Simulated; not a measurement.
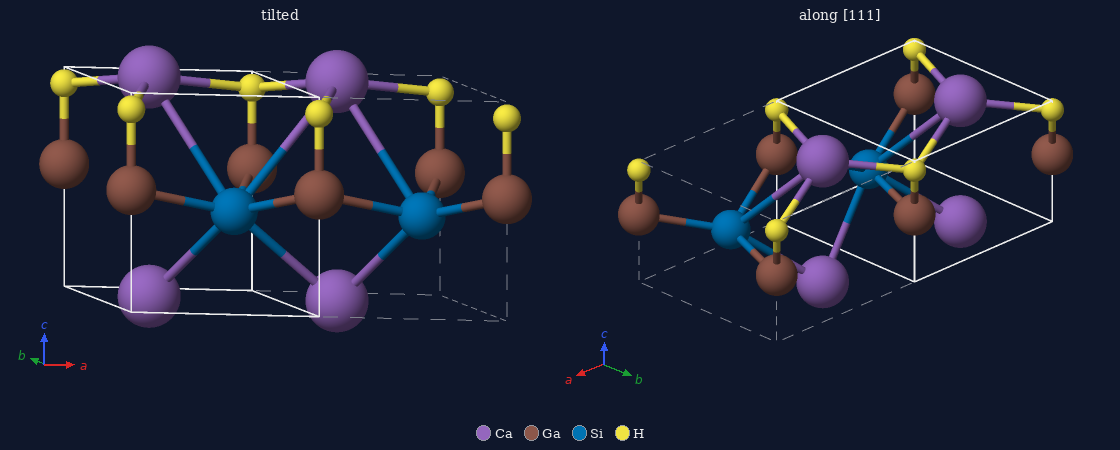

Crystal structure, ball-and-stick style, seen slightly off an axis and along [111]. One conventional unit cell is drawn solid; the view covers 2×1×1 cells.

What is this?

- The solid is CaGaSiH.
- It is primitive hexagonal, space group P3m1 (No. 156).
- One cell contains 1 Ca, 1 Ga, 1 Si, 1 H, 4 atoms in all.
- Ga is linked to three Si and one H in a distorted tetrahedral arrangement. Si bonds to six Ca and three Ga. H is linked to three Ca and one Ga in a distorted tetrahedral arrangement.
- With all bonds counted the structure is a three-dimensional framework. Leaving out the bonds to Ca, what remains is GaSiH layers parallel to (001).

Its origin is a structure as deposited in the Crystallography Open Database. Earlier steps of the study may have refined or changed the cell and positions. It went into a calculation with the program.

Run time: the run behind this (4 atoms in its input) took 19 s of wall time on one thread (processor not recorded). The program was a development build.
